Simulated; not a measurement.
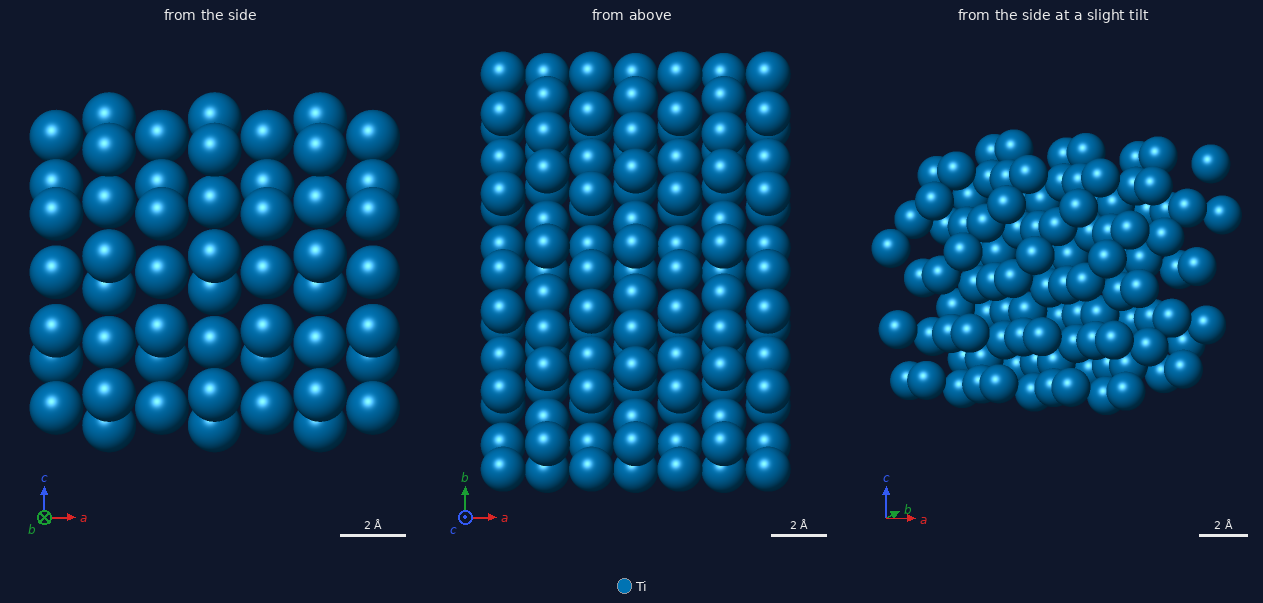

A spheres-only picture of a periodic slab, seen from the side, from above and from the side at a slight tilt. The surface normal points up in side views; the vacuum is left out. 3×2 cells are drawn in the plane, with atoms at the edges repeated.

The cell holds 15 Ti. The slab was cut from bulk Ti (Im-3m).

Question: What is the thickness of the slab?

Answer: About 9 Å from the lowest to the highest atom.

Question: Index the surface.

Answer: (2 1 0).

Computed with DFT r2SCAN, scalar-relativistic, plane waves, PAW. Settings: cutoff 500 eV, 11×5×1 k-mesh, Gaussian smearing of 0.1 eV, no spin polarisation.

Question: Give the work function of each face.

Answer: 3.81 eV on both faces.

The structure was taken from a structure based on an entry of the Crystallography Open Database, from which, or from its relaxed cell, a slab was cut. The atoms were relaxed in a fixed cell with DFT r2SCAN, scalar-relativistic, plane waves, PAW.

Cost: the r2SCAN relaxation behind this (15 atoms in its input) needed 4.4 min of wall time on 4 threads of AMD EPYC 9R45 (Zen 5), with a peak memory of 3.5 GiB. The host was shared, so the time is rough. The program was a development build.
